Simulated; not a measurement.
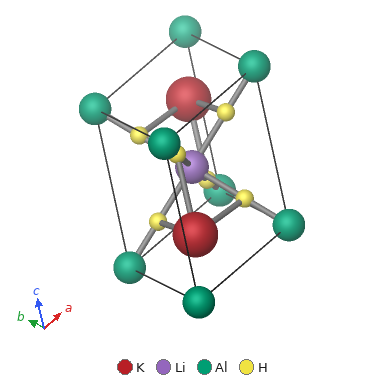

System: K₂LiAlH₆, space group Fm-3m (No. 225). The picture shows the cell.

Input file:
```
crystal:
  lattice:
    - [0.0, 3.8883657212, 3.8883657212]
    - [3.8883657212, 0.0, 3.8883657212]
    - [3.8883657212, 3.8883657212, 0.0]
  atoms:
    - { symbol: K, position: [0.75, 0.75, 0.75] }
    - { symbol: K, position: [0.25, 0.25, 0.25] }
    - { symbol: Li, position: [0.5, 0.5, 0.5] }
    - { symbol: Al, position: [0.0, 0.0, 0.0] }
    - { symbol: H, position: [0.7718820468, 0.2281179532, 0.2281179532] }
    - { symbol: H, position: [0.7718820468, 0.2281179532, 0.7718820468] }
    - { symbol: H, position: [0.2281179532, 0.7718820468, 0.7718820468] }
    - { symbol: H, position: [0.2281179532, 0.7718820468, 0.2281179532] }
    - { symbol: H, position: [0.2281179532, 0.2281179532, 0.7718820468] }
    - { symbol: H, position: [0.7718820468, 0.7718820468, 0.2281179532] }
kpoints:
  mp_grid: { grid: [6, 6, 6] }
hamiltonian:
  xc: r2scan
scf:
  occupations: { method: fixed }
dielectric: {}
```

Run as:
```bash
dft run input.yaml --threads 4 --pin off --max-ram 7372MiB --backend cpu --events-out ev --progress --plain --runs-dir out
```

How it was computed, with an electronic-structure code: Born effective charges by linear response at the zone centre, in units of the proton charge, Cartesian axes of the given cell; DFT, r2SCAN, plane waves, PAW. Level: r2SCAN, no spin polarisation.

periodic directions 3; potentials PAW; wave cutoff 500 eV; k mesh 6×6×6.

What does the calculation give for the mean Born effective charge of each atom? The cases: K 1; K 2; Li; Al; H 1; H 2; H 3; H 4; H 5; H 6.

The largest in size is that of Al, 2.17 e, and the charges add up to 0.00 e. H 1, H 2, H 3, H 4, H 5 and H 6 are equally anisotropic; for H 1: its diagonal components run from −1.22 to −0.72 e.

```csv
atom,mean Born effective charge (e),Born charge xx (e),Born charge zz (e)
K 1,0.988,0.988,0.988
K 2,0.988,0.988,0.988
Li,1.201,1.201,1.201
Al,2.165,2.165,2.165
H 1,-0.890,-1.220,-0.725
H 2,-0.890,-0.725,-0.725
H 3,-0.890,-1.220,-0.725
H 4,-0.890,-0.725,-0.725
H 5,-0.890,-0.725,-1.220
H 6,-0.890,-0.725,-1.220
```

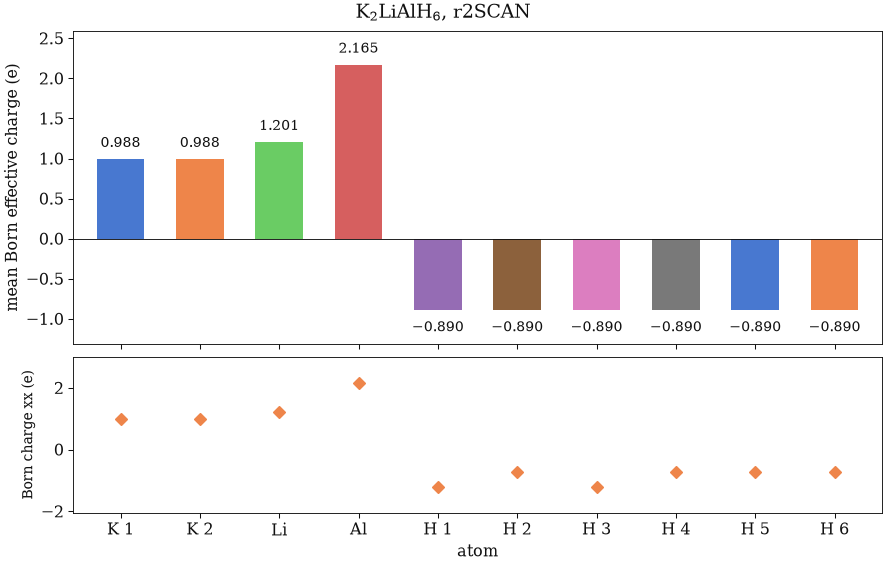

Cost: the run behind this (10 atoms in its input) took 27 s of wall time on 4 threads of Intel Xeon at 2.7 GHz, with a peak memory of 1.8 GiB. The host was shared, so the time is rough. The program was a development build.
